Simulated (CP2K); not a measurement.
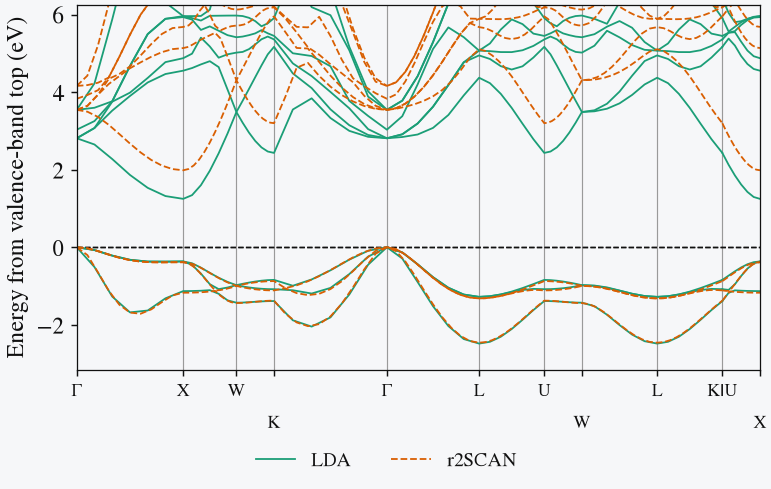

Band structures of rocksalt BaTe, space group Fm-3m, 2 atoms in the primitive cell (cubic a = 6.820 Å), by two methods on the same cell. Each is counted from its own valence-band top.

### How do the methods compare?

LDA gives a gap of 1.25 eV along the path and r2SCAN gives a gap of 1.98 eV along the path.

Settings. LDA: GTH_POTENTIALS Ba GTH-PADE-q10, Te GTH-PADE-q6; TZVP-MOLOPT-PBE-GTH basis, no spin polarisation, no spin-orbit coupling, 7×7×7 k mesh, Fermi-Dirac smearing of 0.01 eV (CP2K). r2SCAN: POTENTIAL_UZH Ba GTH-SCAN-q10, Te GTH-SCAN-q6; TZVP-MOLOPT-SCAN-GTH basis, no spin polarisation, no spin-orbit coupling, 7×7×7 k mesh, Fermi-Dirac smearing of 0.01 eV (CP2K).

The cell is at 1 GPa in LDA and 5 GPa in r2SCAN. The basis of atomic orbitals isn't converged, which shifts gaps and empty levels. Spin-orbit coupling is left out, which matters for Ba and Te. LDA, GGA and most meta-GGA functionals understate gaps.

Wall time of the runs with 2 atoms in the input: LDA band structure, 64 s; r2SCAN band structure, 77 s. They ran on one thread of Intel Xeon Platinum 8259CL (Skylake/Cascade Lake). This isn't a like-for-like benchmark. The hosts were shared with other jobs, which can slow a run.
